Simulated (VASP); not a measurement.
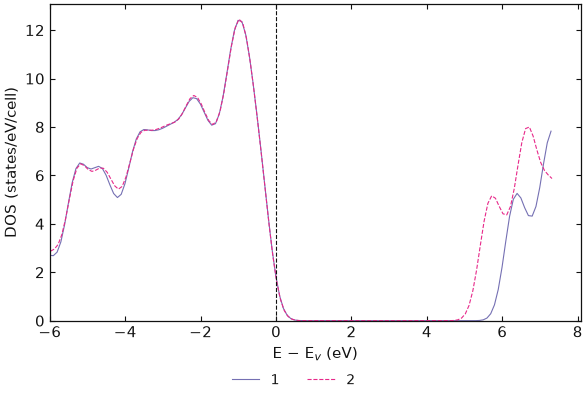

Total densities of states of HfSiO₄, space group I4_1/amd, 12 atoms in the primitive cell (a = 6.559 Å, c = 5.959 Å (tetragonal axes)), by two methods on the same cell. The DOS curves are built from the levels of the k mesh with Gaussians 0.55 eV wide, which also blur the band edges; ripples of that width can come from the mesh. Each is counted from its own valence-band top.

Question: Which curve is which? The methods: r2SCAN, PBEsol.

Answer: 1 is r2SCAN; 2 is PBEsol. r2SCAN gives a gap of 6.06 eV and PBEsol gives a gap of 5.39 eV.

Settings. r2SCAN: VASP PAW PBE potentials, release 64 (Hf_pv, Si, O), no spin polarisation, no spin-orbit coupling, 6×6×6 k mesh, 520 eV cutoff, Gaussian smearing of 0.02 eV (VASP). PBEsol: VASP PAW PBE potentials, release 64 (Hf_pv, Si, O), no spin polarisation, no spin-orbit coupling, 6×6×6 k mesh, 520 eV cutoff, Gaussian smearing of 0.02 eV (VASP 6.6.1).

Gaps are the smallest over all k points computed. The PAW data sets were made with another functional. Spin-orbit coupling is left out, which matters for Hf. LDA, GGA and most meta-GGA functionals understate gaps. The cell was derived from a database entry in an earlier step, so it needn't be the measured one.

Wall time of the runs with 12 atoms in the input: PBEsol band structure, 5.3 min; r2SCAN band structure, 20 min. They ran on one MPI rank of Intel Xeon 6975P-C (Granite Rapids). Launch command: `mpirun -np 1 vasp_std > vasp.out`. Each time covers all that its run computed. The hosts were shared with other jobs, which can slow a run.
